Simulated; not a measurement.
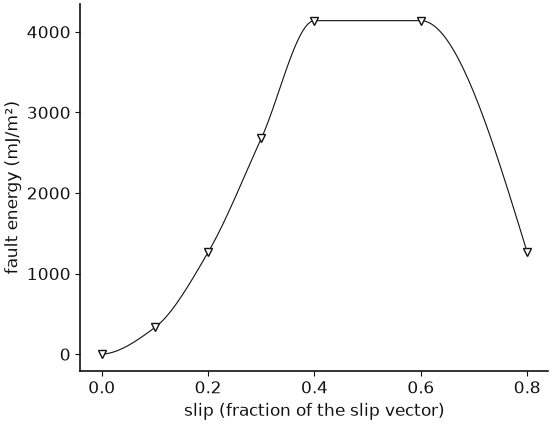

The plot gives the computed fault energy against slip.

Computed with an electronic-structure code: rigid slide of a crystal across a plane by tilting cell vector c, one fault a cell, unrelaxed, by plane-wave density functional theory with PAW datasets, free energies less that of the undisturbed cell; scalar-relativistic. Level: PBEsol, no spin polarisation.

For which of these solids was it computed?
A. TiSi₂, Cmcm (No. 63), 13.9 Å³/atom
B. TiAl₂, Cmmm (No. 65), 15.6 Å³/atom
C. Ag, P6_3/mmc (No. 194), 16.7 Å³/atom

A, TiSi₂: fault energy from 0.0 mJ/m² to 4138.6 mJ/m². The others give: TiAl₂, fault energy from 0.0 mJ/m² to 5688.9 mJ/m²; Ag, fault energy from 0.0 mJ/m² to 640.0 mJ/m².

For TiAl₂, limits of the calculation: atoms far too close at some points of the scan.

Time and hardware: 13 of the runs behind this (PBEsol single point; inputs of 8 to 12 atoms) needed 29 s to 3.4 min of wall time each (median 66 s), on 2 threads of Arm Neoverse V2. The hosts were shared, and the program was a development build.
